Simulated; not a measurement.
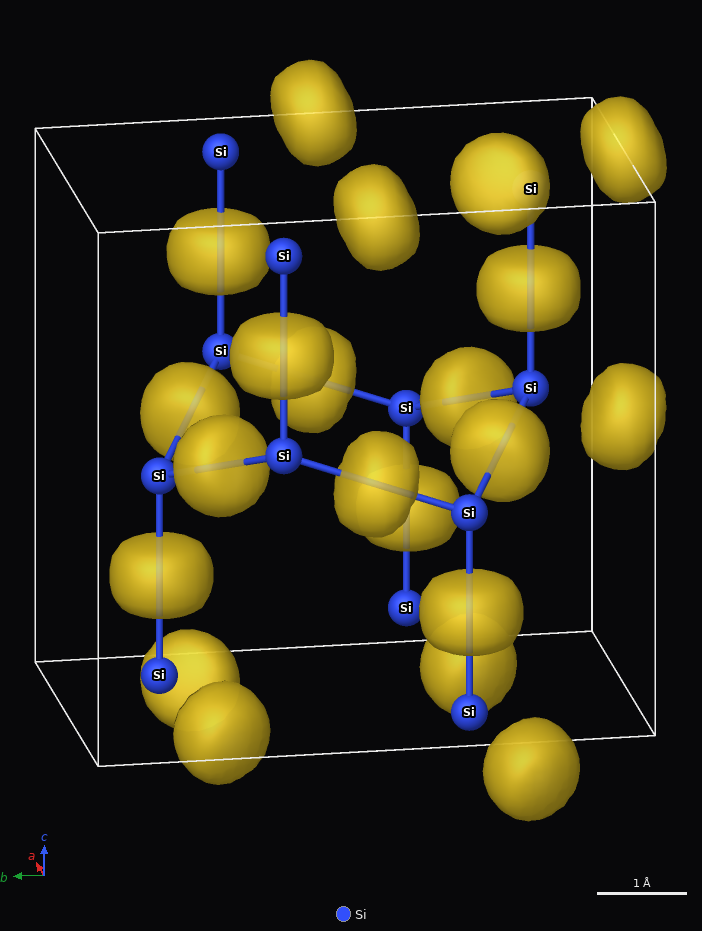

Figure. Si. Isosurface of the ELF at 0.85 (yellow), seen at an oblique angle. Only the valence region is drawn (cores and ρ < 0.01 e/Å³ removed). Sticks mark near contacts.

Space group Cmcm; a structure from a database of computed crystals, not necessarily the ambient phase; changed on purpose from its base cell (strain +0.0350 x Voigt [1, -1, 0, 0, 0, 0], atoms carried along); not relaxed (largest force 0.6 eV/Å).

The calculation used DFT PBEsol, scalar-relativistic, plane waves, PAW.

In a PAW calculation such maps are meaningful between the atoms, not at the nuclei.

Describe the localisation domains.

Answer. At this value the surface marks out 16 regions between bonded Si–Si atoms, counted in one cell of 8 atoms. Regions shared between cells count once.

Values along some short contacts:
Si–Si (2.28 Å): the ELF peaks at about 0.95 between the atoms. Si–Si (2.37 Å): the ELF peaks at about 0.95 between the atoms.

Does the calculation make it a metal, or give it a gap?

Answer. It is gapless in this calculation (a metal or semimetal).

The PBEsol single point behind this (4 atoms in its input) needed 13 s on one thread of AMD EPYC 7R43 (Zen 3), with a peak memory of 0.47 GiB. The command was `dft run input.yaml --threads 1 --pin off --max-ram 2560MiB --backend cpu --events-out ev --progress --plain --runs-dir out`. The host was shared with other jobs. The program was a development build.
